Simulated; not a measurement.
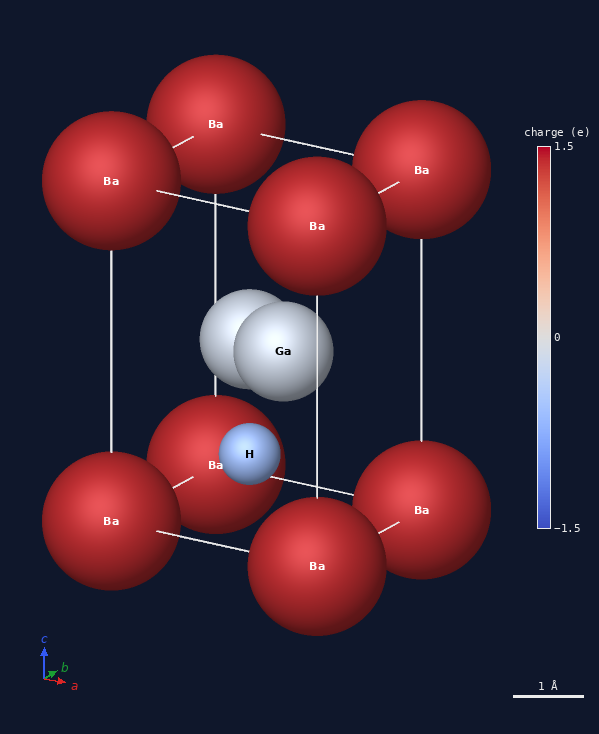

A spheres-only rendering, viewed slightly off an axis. Thin lines show the simulation cell, with boundary atoms drawn in all their periodic places. The atoms of this BaGa2H2 cell are coloured by their Bader charge.

Run with DFT r2SCAN, scalar-relativistic, plane waves, PAW and these settings: cutoff 500 eV, a 9×9×8 mesh of k-points, Gaussian smearing of 0.1 eV, no spin polarisation.

**Which atoms are positive and which negative?**

Most positive: Ba; most negative: H. Charges: about Ba +1.4 e; Ga -0.1 e; H -0.6 e.

The structure comes from a structure as deposited in the Crystallography Open Database. Earlier steps of the study may have refined or changed the cell and positions. It went into a calculation with the program.

Cost: the r2SCAN single point behind this (5 atoms in its input) took 2.3 min of wall time on one thread (processor not recorded). The program was a development build.
